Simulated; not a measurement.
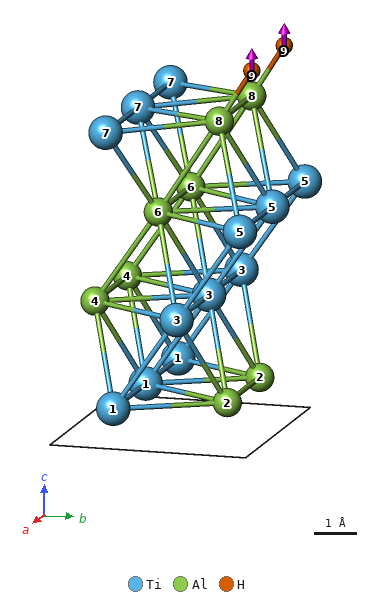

This is a constrained relaxation of a slab of composition Ti4Al4H (cut from the P4/mmm phase). The starting structure is drawn; purple arrows show the displacements, 5 times their true length.

The picture is a ball-and-stick view of the 2 × 1 repeat of the cell, outlined in the plane, without the vacuum, seen slightly off an axis.

Case: H over the place (0/6, 1/6) of the surface cell, its height relaxed. The slab is the (1 0 1) face of TiAl with H on it. 8 atoms are held fixed.

Method: DFT PBEsol, scalar-relativistic, plane waves, PAW. (plane-wave cutoff 420 eV; k-point mesh 10 × 6 × 1; occupations gaussian; smearing width 0.1 eV; no spin polarisation; dipole correction; atoms relaxed in a fixed cell; force threshold 0.02 eV/Å; at most 25 steps)

Which element moves most?

Hydrogen: up to 0.11 Å, against 0.00 Å for titanium.

What did the optimiser do to the structure, and how much energy did it gain?

After 2 accepted moves (3 points after the start) the energy has fallen by 57.2 meV per cell of the calculation. The largest force component left free by the constraints goes from 1.1 to 0.0091 eV/Å. 1 step only repeated the SCF at the same geometry. The largest move is that of H9, 0.11 Å along the normal (+c). Ti and Al stay in place. The cell doesn't change. Some distances before and after: Al8–H9 1.536 → 1.633 Å.

Limits of the set-up: the periodic images lie only 2.8 Å apart, so the values are limited by the cell's size.

The PBEsol relaxation behind this (9 atoms in its input) needed 67 s of wall time on one thread of Intel Xeon 6975P-C (Granite Rapids), with a peak memory of 0.69 GiB. Command: `dft run input.yaml --threads 1 --pin off --max-ram 2560MiB --backend cpu --events-out ev --progress --plain --runs-dir out`. The host was shared with other jobs. The program was a development build.
